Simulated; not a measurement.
System: Hf2Ni2Sn.

Space group P4/mbm; computed without spin polarisation. The cell comes from a database of computed structures, not from a measurement.

```xyz
10
Lattice="7.0621 0.0000 0.0000 0.0000 7.0621 0.0000 0.0000 0.0000 3.3898" Properties=species:S:1:pos:R:3 pbc="T T T"
Hf    4.7111    1.1800    1.6949
Hf    2.3511    5.8821    1.6949
Hf    5.8821    4.7111    1.6949
Hf    1.1800    2.3511    1.6949
Ni    4.4167    6.1766    0.0000
Ni    0.8856    4.4167    0.0000
Ni    6.1766    2.6455    0.0000
Ni    2.6455    0.8856    0.0000
Sn    3.5311    3.5311    0.0000
Sn    0.0000    0.0000    0.0000
```

These are results of DFT PBE, scalar-relativistic, plane waves, PAW, not measurements.

Q: What makes up the frontier states of this crystal?

A: The calculation finds no gap at the Fermi level. The states at the Fermi level: Hf 5d (55 %), Ni 3d (25 %) and Sn 5p (10 %) by Löwdin projection on a minimal orbital set; in space Ni about 50 %, Hf about 40 % and Sn about 15 %. The two measures disagree here: the projection uses a minimal set of atomic orbitals, while the spatial cells share out diffuse density by volume.

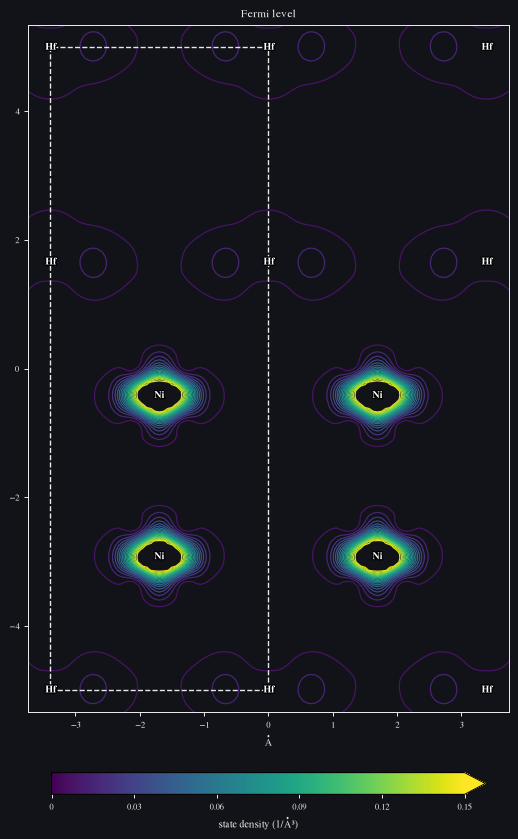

Computed densities of these states (window −0.25 to +0.25 eV about the Fermi level) on the (11̄0) plane of the conventional cell.

In a PAW calculation such maps are meaningful between the atoms, not at the nuclei.

The run took 61 s on 2 threads of Arm Neoverse V2 (shared host), peak memory 1.2 GiB.
